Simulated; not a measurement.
**Run report: YbB12, band-structure calculation**

The run: band-structure calculation of YbB12 (Fm-3m, 13 atoms in the cell). Method and program: DFT PBE, scalar-relativistic, plane waves, PAW, no spin polarisation.

The structure derives from an entry of the Crystallography Open Database.

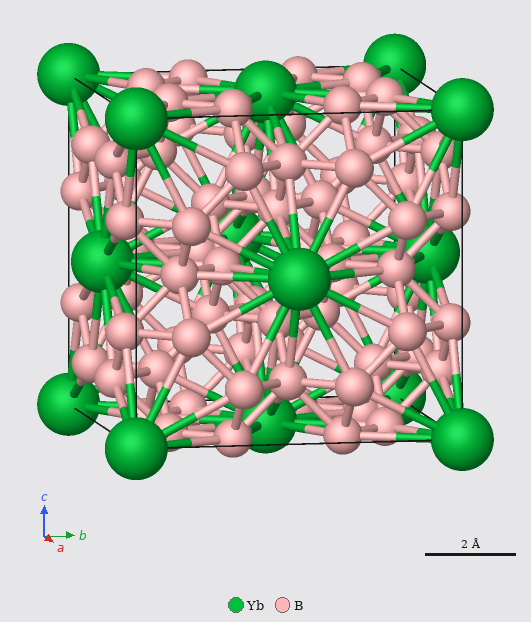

Figure 1. The input geometry (ball-and-stick view of the cell 4 times as large as that of the calculation, set on its symmetry axes, seen slightly off an axis).

## Input file
```yaml
crystal:
  lattice:
    - [0.0, 3.736583544, 3.736583544]
    - [3.736583544, 0.0, 3.736583544]
    - [3.736583544, 3.736583544, 0.0]
  atoms:
    - { symbol: Yb, position: [0.0, 0.0, 0.0] }
    - { symbol: B, position: [0.5, 0.5, 0.837535964] }
    - { symbol: B, position: [0.837535964, 0.162464036, 0.5] }
    - { symbol: B, position: [0.5, 0.5, 0.162464036] }
    - { symbol: B, position: [0.162464036, 0.837535964, 0.5] }
    - { symbol: B, position: [0.837535964, 0.5, 0.5] }
    - { symbol: B, position: [0.5, 0.837535964, 0.162464036] }
    - { symbol: B, position: [0.162464036, 0.5, 0.5] }
    - { symbol: B, position: [0.5, 0.162464036, 0.837535964] }
    - { symbol: B, position: [0.837535964, 0.5, 0.162464036] }
    - { symbol: B, position: [0.5, 0.837535964, 0.5] }
    - { symbol: B, position: [0.162464036, 0.5, 0.837535964] }
    - { symbol: B, position: [0.5, 0.162464036, 0.5] }
basis:
  ecutwfc: 420
  ecutrho_ratio: 4
kpoints:
  mp_grid: { grid: [8, 8, 8] }
  band_path:
    path:
      - [[0.0, 0.0, 0.0], [0.5, 0.0, 0.5], [0.625, 0.25, 0.625]]
      - [[0.375, 0.375, 0.75], [0.0, 0.0, 0.0], [0.5, 0.5, 0.5], [0.5, 0.25, 0.75], [0.5, 0.0, 0.5]]
    npoints: 10
hamiltonian:
  xc: pbe
scf:
  occupations: { method: gaussian, width: 0.05 }
  n_extra_bands: 32
output:
  forces: true
  stress: true
  eigenvalues: true
  populations: true
  hubbard: { sites: [{ species: Yb, l: f }] }
  dos: { projected: true, de: 0.02, nscf_kmesh: { grid: [12, 12, 12] } }
  bader: false
```

Command:
```bash
dft run input.yaml --threads 4 --pin off --max-ram 10240MiB --backend cpu --events-out ev --progress --plain --runs-dir out
```

## The program's output
```
Yb: projections on atomic orbitals take those of the free atom [Kr 4d10] 4f14 5s2 5p6 5d0 6s2, of charge +0.00 (hamiltonian.pseudopotentials.projection_atoms); the dataset's partial waves leave at most 1.5e-4 of an orbital's norm unspanned inside its sphere
scf.n_extra_bands = 32 over 30 filled bands (N_el = 60.0): the run solves 62 bands
Engine: dft, x86_64-unknown-linux-gnu
Pseudopotentials: kind: paw
Pseudopotential: Yb, paw, valence charge 24, recommended cutoff 420 eV (normal), Yb.paw
Pseudopotential: B, paw, valence charge 3, recommended cutoff 420 eV (normal), B.paw
Functional definition: PBE
  parameter kappa = 0.804
  parameter beta = 0.06672455060314922
  exchange = pbe_x(kappa = kappa, mu = beta*pi^2/3)
  correlation = pbe_c(beta = beta)
Crystal: 13 atoms, lattice volume = 104.341 Å³
Basis set: ecut = 420 eV, 2085 PW (Γ), exchange–correlation on 72×72×72 points (8 copies of the dense FFT grid, shifted against one another)
Bands: 62, of which v1, the nominal top of the filled ones, is band 30 counted from 1 (29 counted from 0)
Symmetry: 48 space group operations
Space group: Fm-3m (ITA 225), of the structure as read, at distance tolerance 4.7e-5 Å
k-points: 29 of 512
Non-local potential: Yb, projectors of the file, l = 0: 3, l = 1: 2, l = 2: 2, l = 3: 3
Non-local potential: B, projectors of the file, l = 0: 2, l = 1: 2, l = 2: 1
PAW form: soft (Blöchl's): semilocal exchange-correlation on the pseudo side does not see the compensation charge
PAW one-centre angular grid: Yb, 590 points (default); XC on 64 Gauss nodes
PAW one-centre angular grid: B, 110 points (default); XC on 64 Gauss nodes
Initial density: superposition of atomic densities (neutral atoms: chi_scale 0, normalization atom), corrected by the library's trained network
Initial wavefunctions: pseudopotential atomic-orbital guess
Functional: x = pbe(κ = 0.804, μ = 0.2195149727645171), c = pbe(β = 0.06672455060314922)
SCF iter   1: F=—  HF=-15668.611839 eV  |F-HF|=—  |Δ(HF+E_count)|=         —  Δρ=3.86e-3  dr2=2.20e-2  ethr=1.77e-3  ⟨swp⟩=6.4  Hψ=7448  notcnv=0  defer=232
preconditioner: auto → Kerker (q_TF=auto, 2.488 Å⁻¹)  [metal: Δε(μ)=0.055 eV  Ē_g=15.890 eV  σ=0.050 eV  W_gap=0.46  n_scr=26 (ndim 8)  ℏωp=27.7 eV  f_vac=0.000  D(μ)=3.43/eV (n_scr^D=26)]
SCF iter   2: F=—  HF=-15668.611333 eV  |F-HF|=—  |Δ(HF+E_count)|=   5.06e-4  Δρ=2.15e-3  dr2=7.86e-3  ethr=3.66e-5  ⟨swp⟩=1.3  Hψ=2121  notcnv=0  defer=431
SCF iter   3: F=—  HF=-15668.610743 eV  |F-HF|=—  |Δ(HF+E_count)|=   5.90e-4  Δρ=5.31e-4  dr2=6.25e-4  ethr=1.31e-5  ⟨swp⟩=1.2  Hψ=1066  notcnv=0  defer=431
SCF iter   4: F=—  HF=-15668.610690 eV  |F-HF|=—  |Δ(HF+E_count)|=   5.23e-5  Δρ=7.64e-5  dr2=1.24e-5  ethr=1.04e-6  ⟨swp⟩=2.7  Hψ=1697  notcnv=0  defer=431
SCF iter   5: F=—  HF=-15668.610713 eV  |F-HF|=—  |Δ(HF+E_count)|=   2.32e-5  Δρ=3.14e-5  dr2=1.68e-6  ethr=2.06e-8  ⟨swp⟩=2.9  Hψ=1876  notcnv=0  defer=431
SCF iter   6: F=—  HF=-15668.610714 eV  |F-HF|=—  |Δ(HF+E_count)|=   2.05e-7  Δρ=1.02e-5  dr2=1.78e-7  ethr=2.79e-9  ⟨swp⟩=2.0  Hψ=1906  notcnv=0  defer=431
SCF iter   7: F=-15668.610714 eV  HF=-15668.610714 eV  |F-HF|=2.51e-8  |Δ(HF+E_count)|=   2.42e-8  Δρ=3.02e-6  dr2=1.55e-8  ethr=1.67e-10  ⟨swp⟩=11.8  Hψ=9896  notcnv=0
SCF 1 converged in 7 iterations: F = -15668.610714 eV  dr2 = 1.55e-8
  greatest PAW one-centre occupation: 0.997 electrons in one spin orbital (limit 2), on the Yb atom at site 0 (counted from 0), in its partial waves of l = 0
```

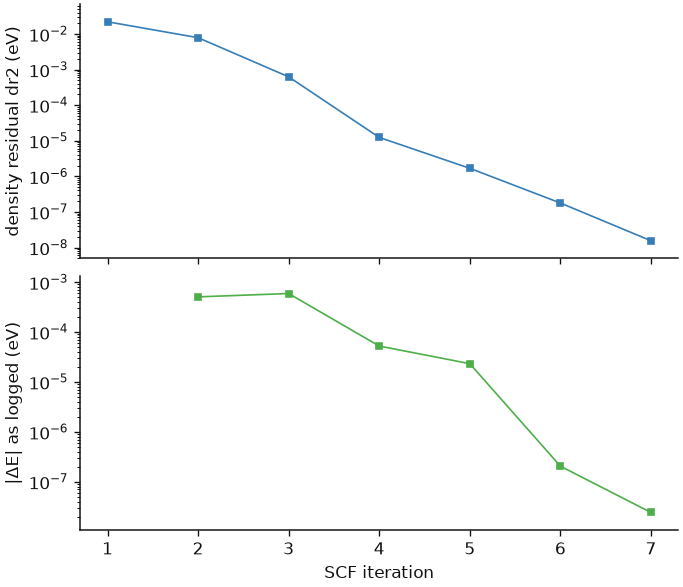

Figure 2. Convergence of the self-consistent field: density residual dr2 and size of the energy change against the SCF iteration. The residual falls at every step.

```
NSCF: frozen V_eff on 62 k-points
NSCF: frozen V_eff on 72 k-points
SCF converged after 7 iterations
Free energy (F): -15668.610714 eV
Harris-Foulkes:  -15668.610714 eV  (|F-HF|=2.51e-8)
Internal energy: -15668.606993 eV  (E = F + TS)
E sigma→0 (E₀):  -15668.608853 eV
Entropy (-TS):   -0.003720 eV (-0.286 meV/atom)
Fermi energy:    10.863175 eV
--- Per-component energies (eV) ---
  E_band       = 197.942716
  E_kinetic    = 958.036318
  E_local      = -6755.148596  (includes V_loc(G=0)·N_el)
  E_nonlocal   = 664.853917
  E_hartree    = 2948.680159
  E_xc         = -557.841667
  E_vxc        = -672.860320  (∫ρ·V_xc dr)
  E_paw        = -8284.025530  (= ΣΔE_a)
  E_vpaw       = 105.693913  (= ΣTr[D̂ρ^β])
  E_aug_tail   = -0.000028  (compensation charges beyond the density's cutoff)
  E_ewald      = -4643.161566
  E_smearing   = -0.003720  (= −TS)
  E_closure    = 0.000000  (closes the sum)
  Σ components = -15668.610714   (vs F -15668.610714, Δ=0.00e0)
--- Forces (eV/Å), atoms counted from 1 ---
  atom   1  Yb     0.00000000     0.00000000    -0.00000000
  atom   2  B      0.00006580     0.00006580    -0.00000000
  atom   3  B     -0.00006580     0.00006580    -0.00000000
  atom   4  B     -0.00006580    -0.00006580     0.00000000
  atom   5  B      0.00006580    -0.00006580     0.00000000
  atom   6  B      0.00000000     0.00006580     0.00006580
  atom   7  B     -0.00000000    -0.00006580     0.00006580
  atom   8  B     -0.00000000    -0.00006580    -0.00006580
  atom   9  B      0.00000000     0.00006580    -0.00006580
  atom  10  B     -0.00006580     0.00000000     0.00006580
  atom  11  B      0.00006580    -0.00000000     0.00006580
  atom  12  B      0.00006580    -0.00000000    -0.00006580
  atom  13  B     -0.00006580     0.00000000    -0.00006580
  max |Σ_I F_I| component: 3.61e-17 eV/Å
--- Stress (GPa, compression-positive) ---
        0.017002       0.000000       0.000000
        0.000000       0.017002       0.000000
       -0.000000       0.000000       0.017002
  P = ⅓ Tr σ = 0.0170 GPa (0.170 kbar)
--- Band table (eV; the first three rows and the last of 29) ---
  k-point 0: bands = ["-39.9597", "-12.2549", "-12.2549", "-12.2549", "-3.4902", "1.6773", "1.6773", "1.6773", "3.1069", "3.1069", "3.1069", "3.6824", "4.5123", "4.5799", "4.5799", "7.3028", "7.3028", "7.3028", "10.1522", "10.1522", "10.1522", "10.4776", "10.4776", "10.4776", "10.5676", "10.5676", "10.5676", "10.6096", "10.7263", "10.7263", "14.6142", "14.6142", "14.6142", "16.4514", "16.6957", "16.6957", "16.6957", "17.4878", "17.4878", "17.4878", "17.6789", "17.6789", "17.6789", "18.7317", "18.7317", "20.0727", "20.0727", "21.9315", "21.9315", "21.9315", "22.2859", "24.0299", "24.0299", "24.0299", "24.3043", "24.8691", "24.8691", "24.8691", "25.4401", "25.4401", "25.4401", "25.9336"]
  k-point 1: bands = ["-39.9597", "-12.2582", "-12.2553", "-12.2553", "-3.3998", "1.1325", "1.5650", "1.5650", "3.0050", "3.2603", "3.2603", "4.1404", "4.6236", "4.6236", "4.9553", "7.1367", "7.5031", "7.5031", "9.8085", "9.8085", "9.9660", "10.3442", "10.3442", "10.4768", "10.5456", "10.5456", "10.5666", "10.6093", "10.7407", "10.7407", "14.5895", "14.6890", "14.6890", "16.3176", "16.3176", "16.7246", "16.8081", "17.2705", "17.4896", "17.4896", "17.8403", "17.8403", "17.8987", "19.0600", "19.0600", "20.1140", "20.1140", "20.2887", "21.8316", "21.8316", "22.4887", "23.8454", "24.2521", "24.2521", "24.9241", "25.0616", "25.0616", "25.1513", "25.5648", "25.5648", "25.7811", "26.8612"]
  k-point 2: bands = ["-39.9597", "-12.2662", "-12.2563", "-12.2563", "-3.1451", "0.2370", "1.3559", "1.3559", "2.7895", "3.5188", "3.5188", "4.8685", "4.8685", "4.9821", "5.7922", "6.9347", "7.9633", "7.9633", "8.8590", "8.8590", "9.3954", "10.2631", "10.2631", "10.4750", "10.5342", "10.5342", "10.5627", "10.6035", "10.8185", "10.8185", "14.3789", "14.3789", "14.5322", "15.5301", "15.5301", "16.7911", "16.9616", "17.4741", "17.4741", "17.7437", "17.8763", "18.6292", "18.6292", "18.8922", "19.8042", "19.8042", "20.1773", "20.1773", "21.3985", "21.7083", "21.7083", "24.5748", "24.5748", "24.6053", "25.0643", "25.3851", "25.4802", "25.4802", "25.7904", "25.7904", "26.6826", "28.2104"]
  k-point 28: bands = ["-39.9597", "-12.2689", "-12.2689", "-12.2631", "-2.3960", "-0.0980", "-0.0980", "0.3521", "3.5689", "3.5689", "4.0150", "4.8195", "5.8416", "6.8763", "7.1961", "7.1961", "7.3585", "8.6000", "8.8819", "8.8819", "9.3162", "9.4272", "9.4272", "10.3868", "10.4964", "10.4964", "10.5341", "10.5669", "10.7103", "10.7525", "10.7525", "12.8734", "12.8734", "14.5322", "16.9288", "16.9288", "16.9304", "17.5283", "17.9039", "17.9039", "18.0578", "18.8897", "19.2224", "19.2224", "19.3738", "20.2454", "22.1131", "22.3258", "22.3258", "22.6918", "22.7779", "23.5063", "24.0972", "24.3228", "24.3228", "25.0549", "25.5577", "25.5577", "26.4004", "26.4414", "26.4414", "27.1075"]
--- Löwdin populations: 13 sites ---
  site symbol       q [e]
     0     Yb     23.5999
     1      B      3.0177
     2      B      3.0177
     3      B      3.0177
     4      B      3.0177
     5      B      3.0177
     6      B      3.0177
     7      B      3.0177
     8      B      3.0177
     9      B      3.0177
    10      B      3.0177
    11      B      3.0177
    12      B      3.0177
  spilling = 0.003123 (of n_electrons = 60.000000)
--- Occupation matrices: 1 shell (Löwdin-built; ε = 2.00e-2, provisional) ---
  Yb0 f_4F: site group Oh (m-3m)
  Yb0 f_4F -      Tr n = 6.7846  λ = 0.953 0.953 0.953 0.976 0.976 0.976 0.999  [3× z(x2-y2) 0.33 (T2u 1.00) T2u(1.00) | 3× z3 0.33 (T1u 1.00) T1u(1.00) | xyz 1.00 (A2u 1.00) A2u(1.00)]
  Tr n, λ and their labels are of the run-group-symmetrised matrices; stabiliser: 96 of 96 elements of G0×{1,Θ} (closed), max defect 5.5e-15 at τ = 4.2e-3
```

## File populations.tsv
```
# site	symbol	l	j	q
# orbitals = lowdin
# n_electrons = 60.000000
# spilling = 0.003123
# projection_atom_Yb: [Kr 4d10] 4f14 5s2 5p6 5d0 6s2
0	Yb	0_5S	-	1.953826
0	Yb	0_6S	-	0.198838
0	Yb	1_5P	-	5.980215
0	Yb	2_5D	-	1.897819
0	Yb	3_4F	-	13.569196
1	B	0_2S	-	0.634125
1	B	1_2P	-	2.383601
2	B	0_2S	-	0.634125
2	B	1_2P	-	2.383601
3	B	0_2S	-	0.634125
3	B	1_2P	-	2.383601
4	B	0_2S	-	0.634125
4	B	1_2P	-	2.383601
5	B	0_2S	-	0.634125
5	B	1_2P	-	2.383601
6	B	0_2S	-	0.634125
6	B	1_2P	-	2.383601
7	B	0_2S	-	0.634125
7	B	1_2P	-	2.383601
8	B	0_2S	-	0.634125
8	B	1_2P	-	2.383601
9	B	0_2S	-	0.634125
9	B	1_2P	-	2.383601
10	B	0_2S	-	0.634125
10	B	1_2P	-	2.383601
11	B	0_2S	-	0.634125
11	B	1_2P	-	2.383601
12	B	0_2S	-	0.634125
12	B	1_2P	-	2.383601
```

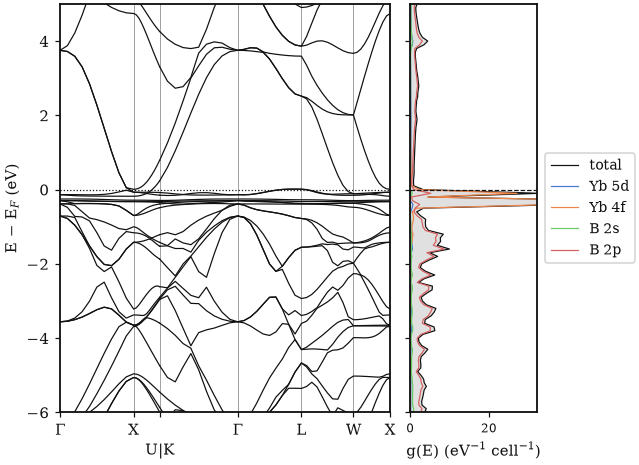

Figure 3. Band structure along Γ–X–U|K–Γ–L–W–X and density of states (projected on Löwdin-orthogonalised atomic shells), with energies from the Fermi level. Bands cross the Fermi level: a metal at this level of theory.

## Key numbers

| quantity | value |
| --- | --- |
| outcome | converged |
| space group (tolerance 0.01 Å) | Fm-3m (225) |
| electrons treated | 60 |
| free energy | −15668.6107 eV |
| Fermi energy | 10.863 eV |
| gap on the k-point mesh | none (metallic) |
| pressure | 0.02 GPa |
| largest force (length of the vector) | under 0.001 eV/Å |
| hardware | 4 threads of Intel Xeon @ 2.50GHz (Skylake/Cascade Lake), 189 GiB of memory available, shared host |
| wall time | 30 s (CPU time 73 s) |
| peak memory | 0.65 GiB |
